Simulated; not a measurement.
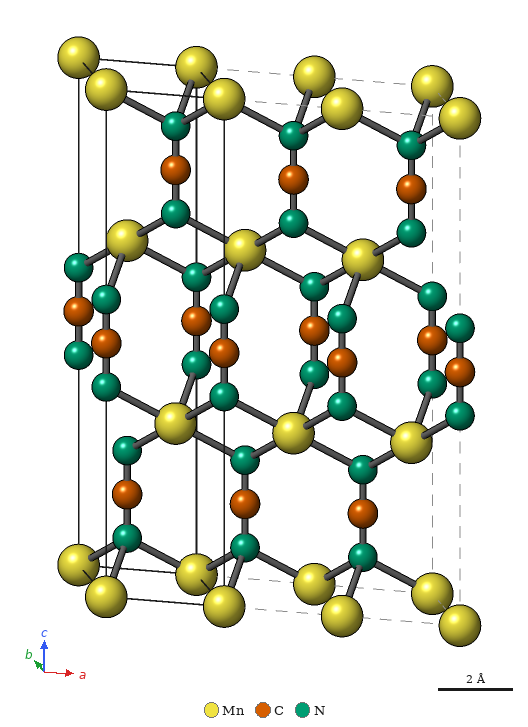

Drawn in the ball-and-stick manner and seen slightly off an axis. The solid frame is a single conventional unit cell within a 3×1×1 block.

What can be read from this drawing?

- This is MnCN2.
- It is rhombohedral (trigonal R), space group R-3m (No. 166).
- It belongs to the family called delafossite (3R) type.
- With Z = 3, the cell contains 3 Mn, 3 C, 6 N.
- Mn bonds to six N in a distorted octahedral arrangement at about 2.3 Å. The coordination shell of C holds two N in a linear arrangement at about 1.2 Å. N is surrounded by three Mn and one C in a distorted tetrahedral arrangement (about 2.3 Å to Mn, 1.2 Å to C).
- The bonds build a three-dimensional framework.

Its origin is a structure based on an entry of the Crystallography Open Database. The geometry comes from a coarse first relaxation with DFT PBE, scalar-relativistic, plane waves, PAW.

Timing: the PBE cell relaxation behind this (4 atoms in its input) took 16 s of wall time on one thread (processor not recorded). The program was a development build.
